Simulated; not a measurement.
# Single-point calculation, with input and output: TaN

- system: TaN (Fm-3m, 2 atoms in the cell)
- method: DFT PBE, scalar-relativistic, plane waves, PAW, spin-polarised

The structure derives from an entry of the Crystallography Open Database. It belongs to a series of runs on one base structure; here: the second end member. Figures and captions count atoms from 1; the log counts them from 0 in places.

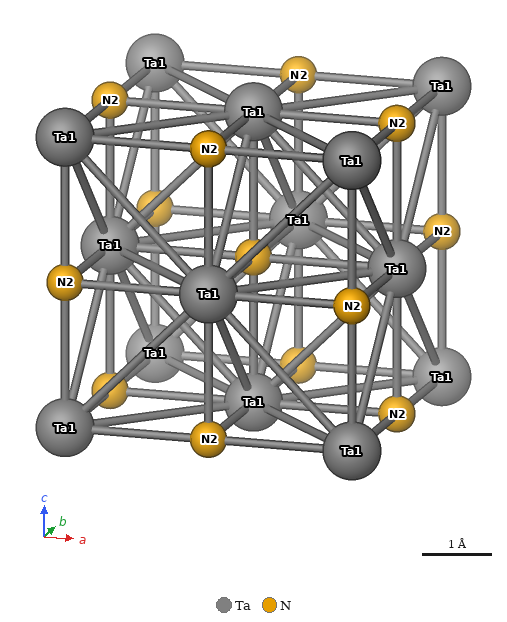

The structure as given in the input (ball-and-stick view of the cell 4 times as large as that of the calculation, set on its symmetry axes, seen slightly off an axis; atoms are numbered from 1 in the order of the input). Near neighbours in the crystal (not all of them lie inside the picture): Ta has 6 N at 2.19 Å and 12 Ta at 3.10 Å; N has 6 Ta at 2.19 Å.

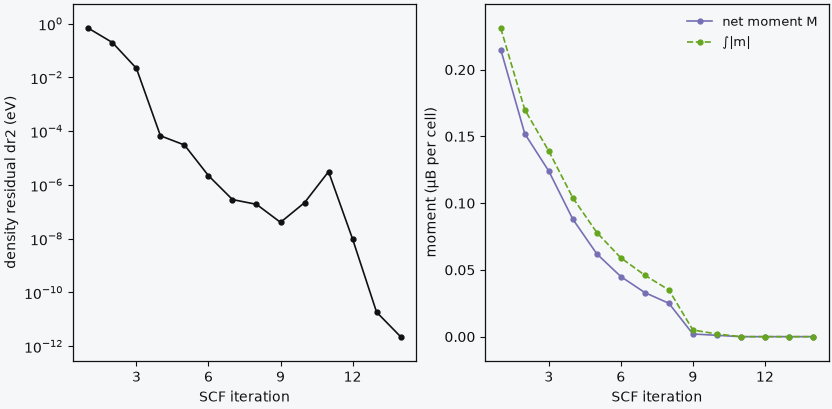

Convergence of the self-consistent field: density residual dr2 and magnetic moment against the SCF iteration. The residual falls unevenly and jumps up by a factor of two or more 2 times on the way down. The net moment goes from 0.2 to 0.0 μB per cell, and ∫|m| falls to zero.

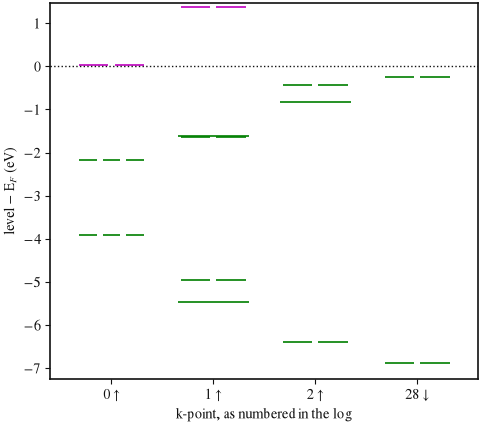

Kohn–Sham levels near the Fermi level (dotted) at the few k-points that the log prints; levels within 0.02 eV of each other stand side by side. The system is metallic on the full mesh.

These pictures come from the run below.

## Input
```yaml
crystal:
  lattice:
    - [0.0, 2.1933116125, 2.1933116125]
    - [2.1933116125, 0.0, 2.1933116125]
    - [2.1933116125, 2.1933116125, 0.0]
  atoms:
    - { symbol: Ta, position: [0.0, 0.0, 0.0], spin: 1.0 }
    - { symbol: "N", position: [0.5, 0.5, 0.5] }
basis:
  ecutwfc: 420
kpoints:
  mp_grid: { grid: [8, 8, 8] }
hamiltonian:
  xc: pbe
scf:
  occupations: { method: gaussian, width: 0.1 }
  lower_state_search: "off"
output:
  forces: true
  stress: true
  eigenvalues: true
  populations: true
magnetization:
  spin_polarized: true
```

Run as:
```bash
dft run input.yaml --threads 2 --pin off --max-ram 5120MiB --backend cpu --events-out ev --progress --plain --runs-dir out
```

## What the program printed
```
Engine: dft, x86_64-unknown-linux-gnu
Pseudopotentials: kind: paw
Pseudopotential: Ta, paw, valence charge 13, recommended cutoff 420 eV (normal), Ta.paw
Pseudopotential: N, paw, valence charge 5, recommended cutoff 420 eV (normal), N.paw
Functional definition: PBE
  parameter kappa = 0.804
  parameter beta = 0.06672455060314922
  exchange = pbe_x(kappa = kappa, mu = beta*pi^2/3)
  correlation = pbe_c(beta = beta)
Crystal: 2 atoms, lattice volume = 21.102 Å³
Basis set: ecut = 420 eV, 411 PW (Γ), exchange–correlation on 48×48×48 points (8 copies of the dense FFT grid, shifted against one another)
Bands: 14, of which v1, the nominal top of the filled ones, is band 9 counted from 1 (8 counted from 0)
Symmetry: 48 space group operations
Space group: Fm-3m (ITA 225), of the structure as read, at distance tolerance 2.8e-5 Å
Magnetic group: BNS 225.116 (UNI 1618), of the structure as read, at distance tolerance 2.8e-5 Å
k-points: 29 of 512
Non-local potential: Ta, projectors of the file, l = 0: 3, l = 1: 2, l = 2: 2, l = 3: 1
Non-local potential: N, projectors of the file, l = 0: 2, l = 1: 2, l = 2: 1
PAW form: soft (Blöchl's): semilocal exchange-correlation on the pseudo side does not see the compensation charge
PAW one-centre angular grid: Ta, 590 points (default); XC on 64 Gauss nodes
PAW one-centre angular grid: N, 110 points (default); XC on 64 Gauss nodes
Initial density: superposition of atomic densities (chi_scale 0.1, normalization cell, long waves kept (reshape's long-wave potential 0.00 eV rms))
Starting moments: Σ|m| = 1 μB on 1 of 2 sites
Initial wavefunctions: pseudopotential atomic-orbital guess
Functional: x = pbe(κ = 0.804, μ = 0.2195149727645171), c = pbe(β = 0.06672455060314922)
SCF iter   1: F=—  HF=-10317.885052 eV  |F-HF|=—  |Δ(HF+E_count)|=         —  Δρ=4.88e-2 (↑4.88e-2 ↓4.50e-2)  dr2=6.81e-1  dr2_m=2.78e-1  M=0.215 μB ∫|m|=0.231 μB  β_m=0.30  ethr=3.10e-3  ⟨swp⟩=5.6  Hψ=3953  notcnv=0
preconditioner: auto → none  [metal: Δε(μ)=0.034 eV  Ē_g=12.386 eV  σ=0.100 eV  W_gap=0.19  n_scr=8 (ndim 8)  ℏωp=25.6 eV  f_vac=0.000  D(μ)=1.69/eV (n_scr^D=14)  sad-step TF]
SCF iter   2: F=—  HF=-10317.834007 eV  |F-HF|=—  |Δ(HF+E_count)|=   5.10e-2  Δρ=3.33e-2 (↑3.33e-2 ↓3.27e-2)  dr2=2.00e-1  dr2_m=1.54e-1  M=0.152 μB ∫|m|=0.170 μB  β_m=0.30  ethr=3.10e-3  ⟨swp⟩=1.9  Hψ=1388  notcnv=0  defer=39
SCF iter   3: F=—  HF=-10317.843713 eV  |F-HF|=—  |Δ(HF+E_count)|=   9.71e-3  Δρ=2.32e-2 (↑2.11e-2 ↓2.32e-2)  dr2=2.19e-2  dr2_m=8.13e-2  M=0.124 μB ∫|m|=0.139 μB  β_m=0.30  ethr=1.11e-3  ⟨swp⟩=2.2  Hψ=1205  notcnv=0  defer=44
SCF iter   4: F=—  HF=-10317.861904 eV  |F-HF|=—  |Δ(HF+E_count)|=   1.82e-2  Δρ=1.53e-2 (↑1.53e-2 ↓1.53e-2)  dr2=6.77e-5  dr2_m=4.52e-2  M=0.088 μB ∫|m|=0.104 μB  β_m=0.30  ethr=1.22e-4  ⟨swp⟩=1.3  Hψ=1026  notcnv=0  defer=43
SCF iter   5: F=—  HF=-10317.871076 eV  |F-HF|=—  |Δ(HF+E_count)|=   9.17e-3  Δρ=1.15e-2 (↑1.15e-2 ↓1.14e-2)  dr2=3.07e-5  dr2_m=2.53e-2  M=0.062 μB ∫|m|=0.078 μB  β_m=0.30  ethr=3.76e-7  ⟨swp⟩=2.0  Hψ=1291  notcnv=0  defer=43
SCF iter   6: F=—  HF=-10317.876532 eV  |F-HF|=—  |Δ(HF+E_count)|=   5.46e-3  Δρ=8.53e-3 (↑8.51e-3 ↓8.53e-3)  dr2=2.22e-6  dr2_m=1.40e-2  M=0.045 μB ∫|m|=0.059 μB  β_m=0.30  ethr=1.71e-7  ⟨swp⟩=2.1  Hψ=1321  notcnv=0  defer=43
SCF iter   7: F=—  HF=-10317.879717 eV  |F-HF|=—  |Δ(HF+E_count)|=   3.19e-3  Δρ=6.34e-3 (↑6.34e-3 ↓6.33e-3)  dr2=2.86e-7  dr2_m=7.76e-3  M=0.033 μB ∫|m|=0.046 μB  β_m=0.30  ethr=1.24e-8  ⟨swp⟩=3.1  Hψ=1512  notcnv=0  defer=43
Mixer restart at iter 7: flushing history
spin-set hold released at iteration 7 (site moments contracting): the magnetisation degrees of freedom join the quasi-Newton model from the next iteration; the mixer history was flushed
SCF iter   8: F=—  HF=-10317.881573 eV  |F-HF|=—  |Δ(HF+E_count)|=   1.86e-3  Δρ=4.70e-3 (↑4.70e-3 ↓4.69e-3)  dr2=1.90e-7  dr2_m=4.27e-3  M=0.025 μB ∫|m|=0.035 μB  β_m=0.65  ethr=1.59e-9  ⟨swp⟩=3.4  Hψ=1645  notcnv=0  defer=43
SCF iter   9: F=—  HF=-10317.884140 eV  |F-HF|=—  |Δ(HF+E_count)|=   2.57e-3  Δρ=3.25e-4 (↑3.25e-4 ↓3.15e-4)  dr2=4.06e-8  dr2_m=1.98e-5  M=0.002 μB ∫|m|=0.005 μB  β_m=0.82  ethr=1.06e-9  ⟨swp⟩=4.1  Hψ=2139  notcnv=0  defer=43
SCF iter  10: F=—  HF=-10317.884156 eV  |F-HF|=—  |Δ(HF+E_count)|=   1.61e-5  Δρ=1.34e-4 (↑1.07e-4 ↓1.34e-4)  dr2=2.19e-7  dr2_m=2.78e-6  M=0.001 μB ∫|m|=0.002 μB  β_m=0.91  ethr=2.26e-10  ⟨swp⟩=3.3  Hψ=1828  notcnv=0  defer=43
SCF iter  11: F=—  HF=-10317.884160 eV  |F-HF|=—  |Δ(HF+E_count)|=   4.49e-6  Δρ=6.69e-5 (↑6.69e-5 ↓5.13e-5)  dr2=3.13e-6  dr2_m=1.86e-8  M=-0.000 μB ∫|m|=0.000 μB  β_m=0.64  ethr=2.26e-10  ⟨swp⟩=3.6  Hψ=1687  notcnv=0  defer=43
iter 12 did not close the SCF: its close was put off for a magnetic moment that had not settled (scf_convergence_deferred on its scf_iter line)
SCF iter  12: F=-10317.884159 eV  HF=-10317.884159 eV  |F-HF|=1.15e-8  |Δ(HF+E_count)|=   8.09e-7  Δρ=1.40e-5 (↑9.99e-6 ↓1.40e-5)  dr2=9.80e-9  dr2_m=2.65e-8  M=-0.000 μB ∫|m|=0.000 μB  β_m=0.82  ethr=2.26e-10  ⟨swp⟩=5.2  Hψ=3652  notcnv=0
iter 13 did not close the SCF: its close was put off for a magnetic moment that had not settled (scf_convergence_deferred on its scf_iter line)
SCF iter  13: F=-10317.884159 eV  HF=-10317.884159 eV  |F-HF|=7.46e-11  |Δ(HF+E_count)|=   2.34e-8  Δρ=6.52e-7 (↑6.14e-7 ↓6.52e-7)  dr2=1.85e-11  dr2_m=7.20e-11  M=-0.000 μB ∫|m|=0.000 μB  β_m=0.86  ethr=5.44e-11  ⟨swp⟩=1.9  Hψ=2480  notcnv=0
SCF iter  14: F=-10317.884159 eV  HF=-10317.884159 eV  |F-HF|=1.82e-12  |Δ(HF+E_count)|=  1.04e-10  Δρ=9.38e-8 (↑9.38e-8 ↓8.19e-8)  dr2=2.26e-12  dr2_m=9.82e-13  M=-0.000 μB ∫|m|=0.000 μB  ethr=1.00e-12  ⟨swp⟩=1.0  Hψ=2245  notcnv=0
WARN: the starting moments were not kept: the SCF closed with an absolute magnetisation of 7.5e-7 μB, where they sum to 1 μB in size (1 site). That is at most 0.1 of that sum. Measured as dr2_m measures the in/out step, that magnetisation stands 1.0e-13 eV from none, at or under the dr2_threshold of 1.0e-7 eV: it is no larger than a step whose dr2_m would equal this threshold. The system may hold no moment; this SCF shows only that its start led to no more than that. To try another start: raise the starting moments (crystal.atoms[].spin, magnetization.per_species, magnetization.initial_magnetization, or on a non-collinear deck that types none of these the spinor_matrix: blocks that start its atoms; where the total moment is fixed, keep their sum and leave initial_magnetization as it is; typed ones take the place of any that the run laid by itself, positive ones on a crystal's lanthanoids without a Hubbard term where scf.initial_density.shell_occupations: [] is typed) or, if the notice of its spin-set hold's release reads "site moments contracting" or "site moments show no strong build", lengthen the hold (scf.mixing.spin_hold: { on: { confirm: 4 } }). Each may lead to a state that holds a moment. A second SCF, from the converged charge density, with the starting moments and any scf.initial_density.shell_occupations laid on it anew, would have followed, and was not run: the deck does not ask for one (magnetization.retry_lost_moments is false, the default). To let it run, set magnetization.retry_lost_moments: true and run the deck again, where that key's refused combinations let it; where memory then withholds it, that run's warning says so.
SCF 1 converged in 14 iterations: F = -10317.884159 eV  dr2 = 2.26e-12
  greatest PAW one-centre occupation: 0.999 electrons in one spin orbital (limit 2), on the Ta atom at site 0 (counted from 0), in its partial waves of l = 0
SCF converged after 14 iterations
Magnetization: -0.0000 μB (9.0000 up, 9.0000 down)
Absolute magnetization: 0.0000 μB (∫|ρ↑−ρ↓|, with the PAW one-centre terms)
Spin contamination: 0.0000 ħ² per cell (⟨S²⟩ above its minimum at these occupations)
Per-site moments (μB) at R_I (Å): [(-2.1110030967156484e-7, 0.90474104015625), (6.81195904826477e-9, 0.90474104015625)]
Free energy (F): -10317.884159 eV
Harris-Foulkes:  -10317.884159 eV  (|F-HF|=1.82e-12)
Internal energy: -10317.880972 eV  (E = F + TS)
E sigma→0 (E₀):  -10317.882566 eV
Entropy (-TS):   -0.003187 eV (-1.593 meV/atom)
Fermi energy:    21.945436 eV
--- Per-component energies (eV) ---
  E_band       = -41.104041
  E_kinetic    = 502.108199
  E_local      = -578.209814  (includes V_loc(G=0)·N_el)
  E_nonlocal   = 60.137650
  E_hartree    = 195.412466
  E_xc         = -280.430445
  E_vxc        = -283.053018  (∫ρ·V_xc dr)
  E_paw        = -8524.494402  (= ΣΔE_a)
  E_vpaw       = -132.912203  (= ΣTr[D̂ρ^β])
  E_aug_tail   = 0.000252  (compensation charges beyond the density's cutoff)
  E_ewald      = -1692.404879
  E_smearing   = -0.003187  (= −TS)
  E_closure    = 0.000000  (closes the sum)
  Σ components = -10317.884159   (vs F -10317.884159, Δ=0.00e0)
--- Forces (eV/Å), atoms counted from 1 ---
  atom   1  Ta    -0.00000000     0.00000000     0.00000000
  atom   2  N      0.00000000    -0.00000000     0.00000000
  max |Σ_I F_I| component: 1.41e-29 eV/Å
--- Stress (GPa, compression-positive) ---
        7.345267      -0.000000       0.000000
       -0.000000       7.345267      -0.000000
        0.000000       0.000000       7.345267
  P = ⅓ Tr σ = 7.3453 GPa (73.453 kbar)
--- Band table (eV; the first three rows and the last of 58) ---
  k-point 0 ↑: bands = ["-47.5566", "-13.8052", "-13.8052", "-13.8052", "2.9795", "18.0386", "18.0386", "18.0386", "19.7709", "19.7709", "19.7709", "21.9753", "21.9753", "23.4542"]
  k-point 1 ↑: bands = ["-47.5480", "-13.9435", "-13.8176", "-13.8176", "3.3510", "16.4881", "16.9882", "16.9882", "20.3012", "20.3012", "20.3351", "23.3249", "23.3249", "24.4887"]
  k-point 2 ↑: bands = ["-47.5273", "-14.2637", "-13.8475", "-13.8475", "4.3109", "14.1843", "15.5503", "15.5503", "21.1151", "21.5029", "21.5029", "25.8465", "25.8465", "26.3044"]
  k-point 28 ↓: bands = ["-47.4784", "-14.3294", "-14.3294", "-14.1246", "4.8920", "14.3859", "15.0670", "15.0670", "21.6996", "21.6996", "25.5112", "26.0300", "26.5001", "31.9173"]
--- Löwdin populations: 2 sites ---
  site symbol       q [e]    m [muB]
     0     Ta     12.2103    -0.0000
     1      N      5.7142     0.0000
  spilling = 0.004192 (of n_electrons = 18.000000)
```

## File populations.tsv
```
# site	symbol	l	j	q_up	q_dn
# orbitals = lowdin
# n_electrons = 18.000000
# spilling = 0.004192
0	Ta	0_5S	-	0.976061	0.976061
0	Ta	0_6S	-	0.236491	0.236491
0	Ta	1_5P	-	2.992649	2.992649
0	Ta	2_5D	-	1.899951	1.899951
1	N	0_2S	-	0.730748	0.730748
1	N	1_2P	-	2.126369	2.126369
```

## Key numbers

| quantity | value |
| --- | --- |
| outcome | converged |
| space group (tolerance 0.01 Å) | Fm-3m (225) |
| electrons treated | 18 |
| free energy | −10317.8842 eV |
| Fermi energy | 21.945 eV |
| gap on the k-point mesh | none (metallic) |
| net moment of the cell | 0.00 μB |
| integrated absolute moment | 0.00 μB |
| pressure | 7.35 GPa |
| largest force (length of the vector) | under 0.001 eV/Å |
| hardware | 2 threads of AMD EPYC (Zen 3), 32 GiB of memory available, shared host |
| wall time | 1 s (CPU time 1.9 s) |
| peak memory | 0.33 GiB |

## Notes

Warnings of the run: starting moments were lost or changed. Spin–orbit coupling is left out, which matters for Ta. The cell is under a pressure of 7.3 GPa at this level, so it is not at its volume of zero pressure.
